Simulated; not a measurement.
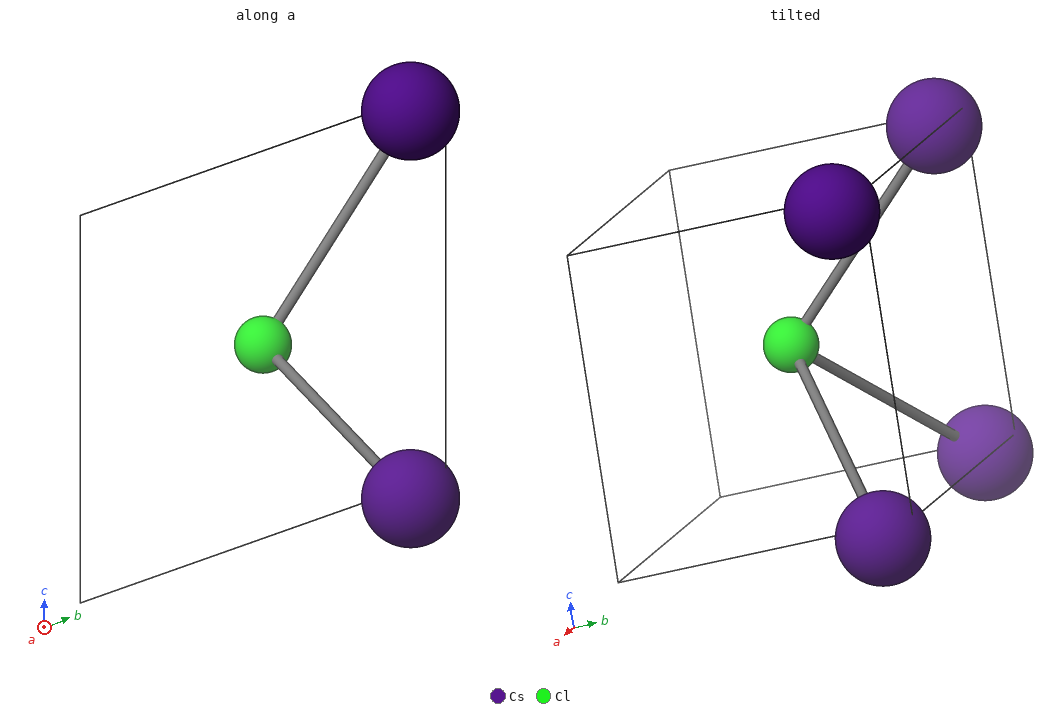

Ball-and-stick model, viewed along the a axis and slightly off an axis. The edges of the simulation cell are marked.

The input file of the run:
```yaml
crystal:
  lattice:
    - [0.0, 3.51, 3.51]
    - [3.51, 0.0, 3.51]
    - [3.51, 3.51, 0.0]
  atoms:
    - { symbol: Cs, position: [0.0320512821, -0.0961538462, -0.0320512821] }
    - { symbol: Cl, position: [0.5, 0.5, 0.5] }
basis:
  ecutwfc: 420
kpoints:
  mp_grid: { grid: [6, 6, 6] }
hamiltonian:
  xc: pbe
scf:
  occupations: { method: gaussian, width: 0.05 }
output:
  forces: true
  stress: true
  eigenvalues: true
```
Run as:
```sh
dft run input.yaml --threads 1 --pin off --max-ram 1228MiB --backend cpu --events-out ev --progress --plain --runs-dir out
```

Electronic-structure method: unnamed code, DFT PBE, scalar-relativistic, plane waves, PAW. Parameters: a kinetic-energy cutoff of 420 eV, k-point mesh 6×6×6, Gaussian smearing of 0.05 eV, no spin polarisation.

### What is the electronic character?

An insulator at this level, with a gap of 4.81 eV on the k-mesh (the true edges may lie between mesh points, so the gap can be somewhat smaller).

### Which way would the volume go on relaxing?

The computed pressure is 1.4 GPa (compressed: it would expand). The stress isn't hydrostatic: its largest component is 3.2 GPa in size.

It goes back to a structure as deposited in the Crystallography Open Database. The cell was then strained or its atoms displaced on purpose. It was run through an electronic-structure code as a DFT input.

At this level of theory the cell isn't at rest (force components up to 0.6 eV/Å), so its distances can differ from those at equilibrium, the more so the softer the solid.

The PBE single point behind this (2 atoms in its input) needed 13 s of wall time on one thread (processor not recorded). The program was a development build.
